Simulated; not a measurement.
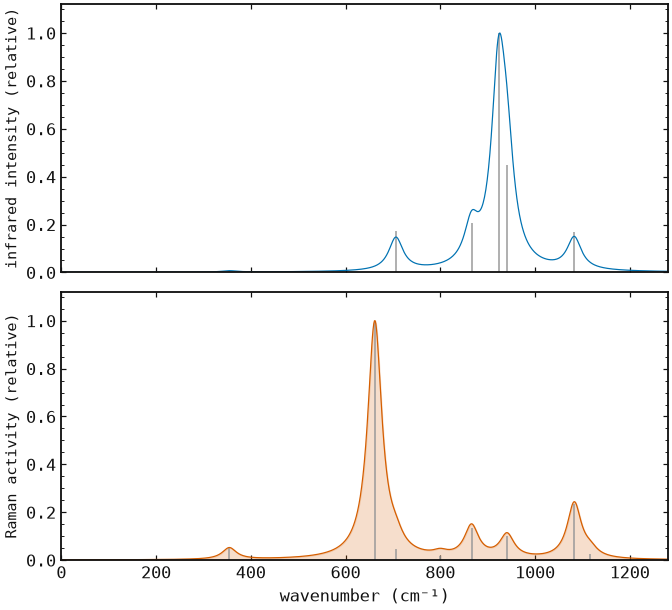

The plot gives the computed infrared and Raman spectrum of the zone-centre phonons for CO₂, space group I-42d (No. 122). Lines are broadened by Lorentzians of 37 cm⁻¹ full width; each panel is scaled to its strongest line. These are zero-field (TO) frequencies; inactive modes don't show.

Structure:
```
CELL_PARAMETERS angstrom
-1.93424 1.93424 2.94731
1.93424 -1.93424 2.94731
1.93424 1.93424 -2.94731
ATOMIC_POSITIONS crystal
C 0.75000 0.25000 0.50000
C 0.00000 0.00000 0.00000
O 0.70590 0.12500 0.08090
O 0.04410 0.62500 0.91910
O 0.37500 0.29410 0.41910
O 0.87500 0.95590 0.58090
```

How it was computed, with an electronic-structure code: static Raman activity and infrared intensity of zone-centre phonons of an insulator with atoms at rest in the given cell, summed over the level, zero field, imaginary frequencies are negative, field response on a mesh refined by the program; plane waves with PAW datasets. Level: LDA, no spin polarisation.

- wave cutoff: 420 eV
- k mesh: 8×8×8
- occupations: fixed
- pressure: 0 GPa

Which are the strongest infrared lines?

Answer. The strongest infrared line is at 923.1 cm⁻¹, followed by 940.9 (45 % of it), 865.9 (21 % of it) and 706.3 (17 % of it).

Which are the strongest Raman lines?

Answer. The strongest Raman line is at 661.7 cm⁻¹, followed by 1082.8 (24 % of it), 865.9 (14 % of it) and 940.9 (10 % of it).

Cost: the LDA phonon run behind this took 12 min on 2 threads of Intel Xeon at 2.5 GHz (Skylake/Cascade Lake), with a peak memory of 1.5 GiB. The command was `dft run input.yaml --threads 2 --pin off --max-ram 6144MiB --backend cpu --events-out ev --progress --plain --runs-dir out`. The host was shared with other jobs. The program was a development build.
